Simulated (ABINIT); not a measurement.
# Single-point calculation, with input and output: TiSi

TiSi (Amm2, 2 atoms in the cell), computed with Kohn-Sham DFT of a periodic cell, PBEsol, PseudoDojo NC SR PBEsol v0.4.1 standard, no spin polarisation (ABINIT 10.8.3).

The structure derives from a Materials Project entry.

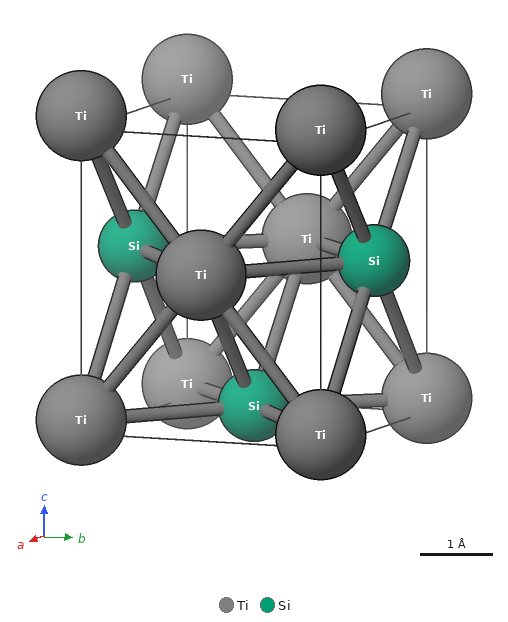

Fig. 1: The structure (ball-and-stick view of the cell 2 times as large as that of the calculation, set on its symmetry axes, seen slightly off an axis). An atom can appear more than once, as a periodic image.

Summary:

- outcome: converged
- space group (tolerance 0.01 Å): Amm2 (38)
- electrons treated: 16
- free energy: −1730.0246 eV
- Fermi energy: 10.096 eV
- gap on the k-point mesh: none (metallic)
- pressure: −4.45 GPa
- largest force (length of the vector): 0.041 eV/Å
- hardware: 4 threads of AMD EPYC (Zen 5), 32 GiB of memory available, shared host
- wall time: 7.4 s (CPU time 29 s)
- peak memory: 0.28 GiB

Input file:
```
# Pseudopotentials
pp_dirpath "./"
pseudos "Ti.upf, Si.upf"

# Structure
acell 3*1.0 Angstrom
rprim
     3.7989490000     0.0000000000     0.0000000000
     0.0000000000     1.8066970000     2.1394810000
     0.0000000000    -1.8066970000     2.1394810000
ntypat 2
znucl 22 14
natom 2
typat 1 2
xred
     0.0000000000     0.0448360000     0.0448360000
     0.5000000000     0.5566640000     0.5566640000
chkprim 0
chksymtnons 0
tolsym 1.0e-6

# Plane-wave basis
ecut 1034.032677 eV

# k points
kptopt 1
ngkpt 5 8 8
nshiftk 1
shiftk 0.0 0.0 0.0

# Exchange and correlation
ixc -116133

# Bands and occupations
nband 12
occopt 3
tsmear 0.00183747

# SCF cycle
nstep 100
tolvrs 1.0e-10

# Output
iomode 3
prtwf 0
prtden 0
prteig 0
prtebands 0
enunit 1
```

Run as:
```bash
mpirun --bind-to none -np 4 abinit run.abi > log 2>&1
```

Output:
```
.Version 10.8.3 of ABINIT
 Symmetries : space group Am m 2 (# 38); Bravais oC (1-face-center ortho.)
================================================================================
 Values of the parameters that define the memory need of the present run
     intxc =       0    ionmov =       0      iscf =       7    lmnmax =       6
     lnmax =       6     mgfft =      40  mpssoang =       3    mqgrid =    3001
     natom =       2  nloc_mem =       1    nspden =       1   nspinor =       1
    nsppol =       1      nsym =       4    n1xccc =    2501    ntypat =       2
    occopt =       3   xclevel =       2
       mpw =        2240          nfft =       36000          nkpt =          63
================================================================================
================================================================================

--------------------------------------------------------------------------------
------------- Echo of variables that govern the present computation ------------
--------------------------------------------------------------------------------
 -outvars: echo values of preprocessed input variables --------
            acell      1.8897261259E+00  1.8897261259E+00  1.8897261259E+00 Bohr
              amu      4.78800000E+01  2.80855000E+01
          chkprim           0
      chksymtnons           0
             ecut      3.80000000E+01 Hartree
           enunit           1
                       outvar_i_n : Printing only first  50 k-points.
              ixc     -116133
                       outvar_i_n : Printing only first  50 k-points.
         kptrlatt        5    0    0      0    8    0      0    0    8
          kptrlen      3.58948659E+01
            natom           2
            nband          12
            ngfft          40      30      30
             nkpt          63
            nstep         100
             nsym           4
           ntypat           2
                       prtocc : prtvol=0, do not print more k-points.
           occopt           3
           prtden           0
        prtebands           0
           prteig           0
            prtwf           0
            rprim      3.7989490000E+00  0.0000000000E+00  0.0000000000E+00
                       0.0000000000E+00  1.8066970000E+00  2.1394810000E+00
                       0.0000000000E+00 -1.8066970000E+00  2.1394810000E+00
          spgroup          38
           tolsym      1.00000000E-06
           tolvrs      1.00000000E-10
           tsmear      1.83747000E-03 Hartree
            typat      1  2
                       outvars : Printing only first  50 k-points.
           xangst      0.0000000000E+00  4.3249019713E-18  1.9185154023E-01
                       1.8994745000E+00  5.7164859302E-17  2.3819441028E+00
            xcart      0.0000000000E+00  8.1728802471E-18  3.6254686787E-01
                       3.5894865881E+00  1.0802592811E-16  4.5012220015E+00
             xred      0.0000000000E+00  4.4836000000E-02  4.4836000000E-02
                       5.0000000000E-01  5.5666400000E-01  5.5666400000E-01
            znucl       22.00000   14.00000

================================================================================

 chkinp: Checking input parameters for consistency.

================================================================================
== DATASET  1 ==================================================================

--- !DatasetInfo
iteration_state: {dtset: 1, }
dimensions: {natom: 2, nkpt: 63, mband: 12, nsppol: 1, nspinor: 1, nspden: 1, mpw: 2240, }
cutoff_energies: {ecut:  38.0, pawecutdg:  -1.0, }
electrons: {nelect:   1.60000000E+01, charge:   0.00000000E+00, occopt:   3.00000000E+00, tsmear:   1.83747000E-03, }
meta: {optdriver: 0, ionmov: 0, optcell: 0, iscf: 7, paral_kgb: 0, }
...

 Real(R)+Recip(G) space primitive vectors, cartesian coordinates (Bohr,Bohr^-1):
 R(1)=  7.1789732  0.0000000  0.0000000  G(1)=  0.1392957  0.0000000  0.0000000
 R(2)=  0.0000000  3.4141625  4.0430331  G(2)=  0.0000000  0.1464488  0.1236695
 R(3)=  0.0000000 -3.4141625  4.0430331  G(3)=  0.0000000 -0.1464488  0.1236695
 Unit cell volume ucvol=  1.9819095E+02 bohr^3
 Angles (23,13,12)=  8.03592231E+01  9.00000000E+01  9.00000000E+01 degrees

 getcut: wavevector=  0.0000  0.0000  0.0000  ngfft=  40  30  30
         ecut(hartree)=     38.000   => boxcut(ratio)=   2.00789

--- Pseudopotential description ------------------------------------------------
- pspini: atom type   1  psp file is ./Ti.upf
12 -116133 2 -1 1586                          pspcod,pspxc,lmax,lloc,mmax
     nproj     2     2     2

- pspini: atom type   2  psp file is ./Si.upf
12 -116133 2 -1 1510                          pspcod,pspxc,lmax,lloc,mmax
     nproj     2     2     2

   3.62142215E+02                                ecore*ucvol(ha*bohr**3)
--------------------------------------------------------------------------------

================================================================================

--- !BeginCycle
iteration_state: {dtset: 1, }
solver: {iscf: 7, nstep: 100, nline: 4, wfoptalg: 0, }
tolerances: {tolvrs: 1.00E-10, }
...

     iter   Etot(hartree)      deltaE(h)  residm     vres2
 ETOT  1  -63.499897416108    -6.350E+01 1.484E-01 5.005E+01
 ETOT  2  -63.499258539032     6.389E-04 3.034E-01 3.588E+02
 ETOT  3  -63.573771427247    -7.451E-02 1.339E-02 1.592E+01
 ETOT  4  -63.577212348531    -3.441E-03 7.207E-03 3.124E-02
 ETOT  5  -63.577229712968    -1.736E-05 2.827E-03 3.135E-04
 ETOT  6  -63.577230373102    -6.601E-07 5.153E-03 6.296E-04
 ETOT  7  -63.577230604243    -2.311E-07 2.542E-03 1.414E-06
 ETOT  8  -63.577230625009    -2.077E-08 4.893E-03 3.937E-07
 ETOT  9  -63.577230629687    -4.678E-09 1.477E-03 4.975E-08
 ETOT 10  -63.577230630826    -1.139E-09 2.540E-03 6.128E-09
 ETOT 11  -63.577230631117    -2.909E-10 5.790E-04 1.803E-11

 At SCF step   11       vres2   =  1.80E-11 < tolvrs=  1.00E-10 =>converged.

 Cartesian components of stress tensor (hartree/bohr^3)
  sigma(1 1)=  1.42040592E-04  sigma(3 2)=  0.00000000E+00
  sigma(2 2)=  1.01445813E-04  sigma(3 1)=  0.00000000E+00
  sigma(3 3)=  2.10727799E-04  sigma(2 1)=  0.00000000E+00

--- !ResultsGS
iteration_state: {dtset: 1, }
comment   : Summary of ground state results
lattice_vectors:
- [  7.1789732,   0.0000000,   0.0000000, ]
- [  0.0000000,   3.4141625,   4.0430331, ]
- [  0.0000000,  -3.4141625,   4.0430331, ]
lattice_lengths: [   7.17897,    5.29175,    5.29175, ]
lattice_angles: [ 80.359,  90.000,  90.000, ] # degrees, (23, 13, 12)
lattice_volume:   1.9819095E+02
convergence: {deltae: -2.909E-10, res2:  1.803E-11, residm:  5.790E-04, diffor: null, }
etotal    :  -6.35772306E+01
entropy   :   0.00000000E+00
fermie    :   3.71010094E-01
cartesian_stress_tensor: # hartree/bohr^3
- [  1.42040592E-04,   0.00000000E+00,   0.00000000E+00, ]
- [  0.00000000E+00,   1.01445813E-04,   0.00000000E+00, ]
- [  0.00000000E+00,   0.00000000E+00,   2.10727799E-04, ]
pressure_GPa:  -4.4545E+00
xred      :
- [  0.0000E+00,   4.4836E-02,   4.4836E-02, Ti]
- [  5.0000E-01,   5.5666E-01,   5.5666E-01, Si]
cartesian_forces: # hartree/bohr
- [ -0.00000000E+00,   3.77013155E-20,   8.01557367E-04, ]
- [ -0.00000000E+00,  -3.77013155E-20,  -8.01557367E-04, ]
force_length_stats: {min:   8.01557367E-04, max:   8.01557367E-04, mean:   8.01557367E-04, }
...

 Integrated electronic density in atomic spheres:
 ------------------------------------------------
 Atom  Sphere_radius  Integrated_density
    1        2.00000          9.58539004
    2        2.00000          1.73798884
================================================================================

 ----iterations are completed or convergence reached----

 Mean square residual over all n,k,spin=   28.781E-07; max=  57.897E-05
 reduced coordinates (array xred) for    2 atoms
       0.000000000000      0.044836000000      0.044836000000
       0.500000000000      0.556664000000      0.556664000000
 rms dE/dt=  2.6460E-03; max dE/dt=  3.2407E-03; dE/dt below (all hartree)
    1       0.000000000000     -0.003240755811     -0.003240755811
    2       0.000000000000      0.003240690187      0.003240690187

 cartesian coordinates (angstrom) at end:
    1      0.00000000000000     0.00000000000000     0.19185154023200
    2      1.89947450000000     0.00000000000000     2.38194410276800

 cartesian forces (hartree/bohr) at end:
    1     -0.00000000000000     0.00000000000000     0.00080155736685
    2     -0.00000000000000    -0.00000000000000    -0.00080155736685
 frms,max,avg= 4.6277936E-04 8.0155737E-04   0.000E+00  0.000E+00  8.116E-09 h/b

 cartesian forces (eV/Angstrom) at end:
    1     -0.00000000000000     0.00000000000000     0.04121773703221
    2     -0.00000000000000    -0.00000000000000    -0.04121773703221
 frms,max,avg= 2.3797072E-02 4.1217737E-02   0.000E+00  0.000E+00  4.173E-07 e/A
 length scales=  1.889726125908  1.889726125908  1.889726125908 bohr
              =  1.000000000000  1.000000000000  1.000000000000 angstroms
 Fermi (or HOMO) energy (eV) =  10.09570   Average Vxc (eV)= -11.77840
 Eigenvalues (   eV  ) for nkpt=  63  k points:
 kpt#   1, nband= 12, wtk=  0.00313, kpt=  0.0000  0.0000  0.0000 (reduced coord)
 -46.35353  -22.87024  -22.45776  -22.37275   -1.55558    7.71713    8.51000    9.03738
  11.74875   12.44224   12.91277   15.24077
 prteigrs : prtvol=0 or 1, do not print more k-points.

--- !EnergyTerms
iteration_state     : {dtset: 1, }
comment             : Components of total free energy in Hartree
kinetic             :  2.51885658052038E+01
hartree             :  1.49708999956758E+01
xc                  : -1.02658357769157E+01
Ewald energy        : -4.49942790689874E+01
psp_core            :  1.82723891071865E+00
local_psp           : -5.13132656264701E+01
non_local_psp       :  1.00993438784445E+00
internal            : -6.35767413729306E+01
'-kT*entropy'       : -4.89258186455124E-04
total_energy        : -6.35772306311170E+01
total_energy_eV     : -1.73002457915314E+03
band_energy         : -6.59317935758575E+00
...

 Cartesian components of stress tensor (hartree/bohr^3)
  sigma(1 1)=  1.42040592E-04  sigma(3 2)=  0.00000000E+00
  sigma(2 2)=  1.01445813E-04  sigma(3 1)=  0.00000000E+00
  sigma(3 3)=  2.10727799E-04  sigma(2 1)=  0.00000000E+00

-Cartesian components of stress tensor (GPa)         [Pressure= -4.4545E+00 GPa]
- sigma(1 1)=  4.17897850E+00  sigma(3 2)=  0.00000000E+00
- sigma(2 2)=  2.98463886E+00  sigma(3 1)=  0.00000000E+00
- sigma(3 3)=  6.19982591E+00  sigma(2 1)=  0.00000000E+00

== END DATASET(S) ==============================================================
================================================================================

 -outvars: echo values of variables after computation  --------
            acell      1.8897261259E+00  1.8897261259E+00  1.8897261259E+00 Bohr
           etotal     -6.3577230631E+01
            fcart     -0.0000000000E+00  3.7701315456E-20  8.0155736685E-04
                      -0.0000000000E+00 -3.7701315456E-20 -8.0155736685E-04
            rprim      3.7989490000E+00  0.0000000000E+00  0.0000000000E+00
                       0.0000000000E+00  1.8066970000E+00  2.1394810000E+00
                       0.0000000000E+00 -1.8066970000E+00  2.1394810000E+00
           strten      1.4204059232E-04  1.0144581306E-04  2.1072779950E-04
                       0.0000000000E+00  0.0000000000E+00  0.0000000000E+00
           xangst      0.0000000000E+00  4.3249019713E-18  1.9185154023E-01
                       1.8994745000E+00  5.7164859302E-17  2.3819441028E+00
             xred      0.0000000000E+00  4.4836000000E-02  4.4836000000E-02
                       5.0000000000E-01  5.5666400000E-01  5.5666400000E-01
 Calculation completed.
```
